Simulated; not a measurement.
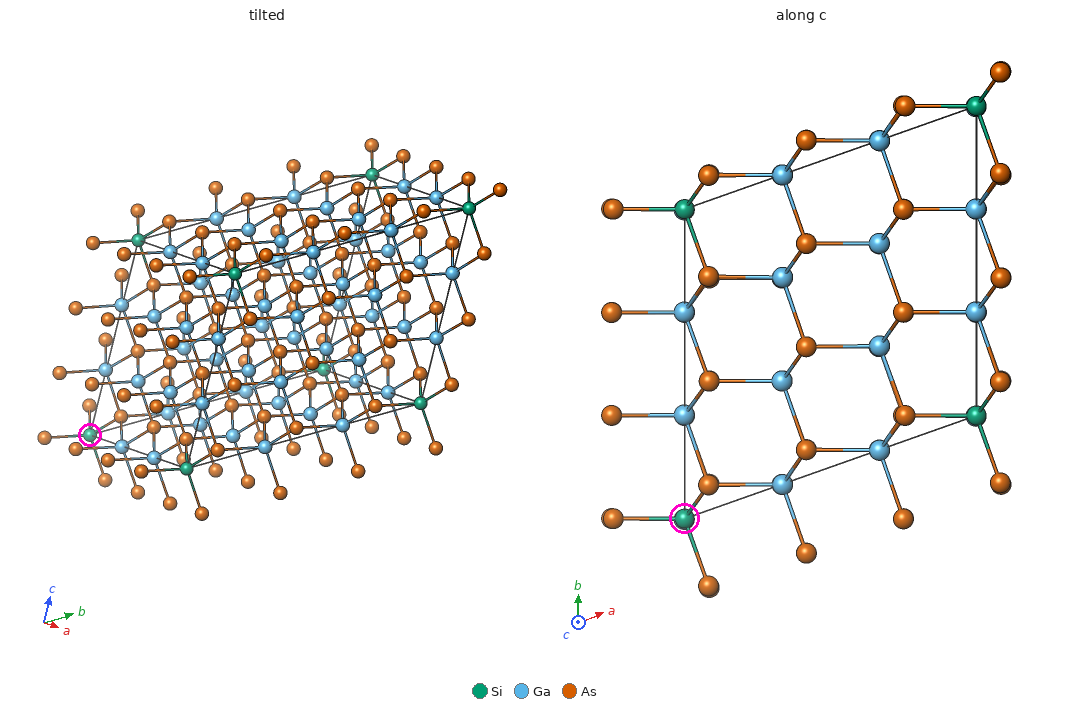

Figure: ball-and-stick view slightly off an axis and along the c axis. The lines enclose the simulation cell; boundary atoms appear with their images. Atoms just outside the outline that bond to atoms inside are added.

Cell dimensions are a = 11.993 Å, b = 11.993 Å, c = 11.993 Å, α = 60.00°, β = 60.00°, γ = 60.00°.

The composition is Ga$_{26}$SiAs$_{27}$.

> Identify the Bravais lattice.

Face-centred cubic.

> Look at the ringed atom: what is it and what does it bond to?

It is the only silicon atom in the cell, bonded to four As in a tetrahedral arrangement at about 2.4 Å.

> What is the coordination of Ga?

Each Ga has four As in a tetrahedral arrangement at about 2.4 Å.

> What is the topology of the bonding, in broad terms?

The bonds build a three-dimensional framework.

It goes back to a structure as deposited in the Crystallography Open Database, repeated into a supercell with a point defect put in. The atoms were relaxed in a fixed cell with DFT, PBE, plane-wave PAW, scalar-relativistic, frozen cores.

Cost: the run behind this (54 atoms in its input) needed 6.2 min on 4 threads of Arm Neoverse V1, with a peak memory of 5.4 GiB. Command: `dft run input.yaml --threads 4 --pin off --max-ram 8192MiB --backend cpu --events-out ev --progress --plain --runs-dir out`. The host was shared, so the time is rough. The program was a development build.
